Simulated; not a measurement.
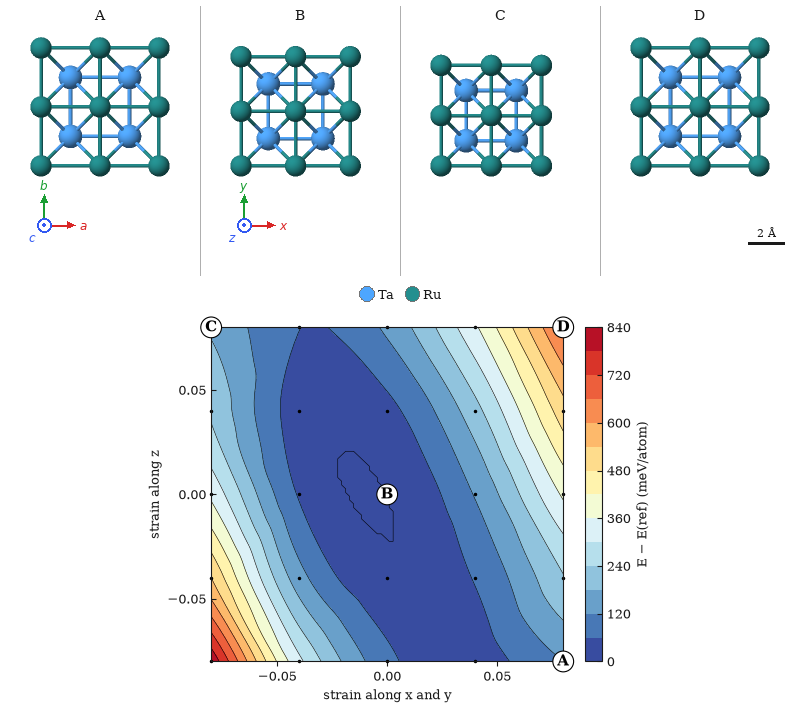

A scan of crystalline TaRu (P4/mmm): the cell is strained equally along x and y and separately along z, with the atoms kept at their fractional coordinates. x, y and z are the Cartesian axes of the input. The map is interpolated between the computed points (dots). The lettered frames are marked on it. Style: ball-and-stick. Shown: the cell of the calculation, repeated 2 × 2 × 3 with one cell outlined, along the c axis.

Method: DFT PBEsol, scalar-relativistic, plane waves, PAW. (plane-wave cutoff 420 eV; k-point mesh 16 × 16 × 14; occupations gaussian; smearing width 0.15 eV; no spin polarisation). Energies (free energies at the smearing named) are counted from the cell as listed in its source, which wasn't relaxed.

**What does the map show?**

In pairs of (strain along x and y; strain along z): the lowest computed point lies at (0.000, 0.000) (0 meV/atom), the highest at (−0.080, −0.080) (828 meV/atom). The valley is tilted: raising the in-plane strain is made harder by raising the strain along z. Over the ranges scanned the energy rises more along the first axis, the in-plane strain. The pressure runs from −39.6 GPa at (0.080, 0.080) to 102.0 GPa at (−0.080, −0.080). The frames lie at A (0.080, −0.080): 119 meV/atom, B (0.000, 0.000): 0 meV/atom, C (−0.080, 0.080): 171 meV/atom, D (0.080, 0.080): 678 meV/atom.

Timing: 25 of the runs behind this (PBEsol single point; inputs of 2 atoms) took 6.3 to 15 s of wall time each (median 8.7 s), on one thread of Arm Neoverse V2 or Intel Xeon Platinum 8488C (Sapphire Rapids). Launch command: `dft run input.yaml --threads 1 --pin off --max-ram 2560MiB --backend cpu --events-out ev --progress --plain --runs-dir out`. The hosts were shared with other jobs. The program was a development build.
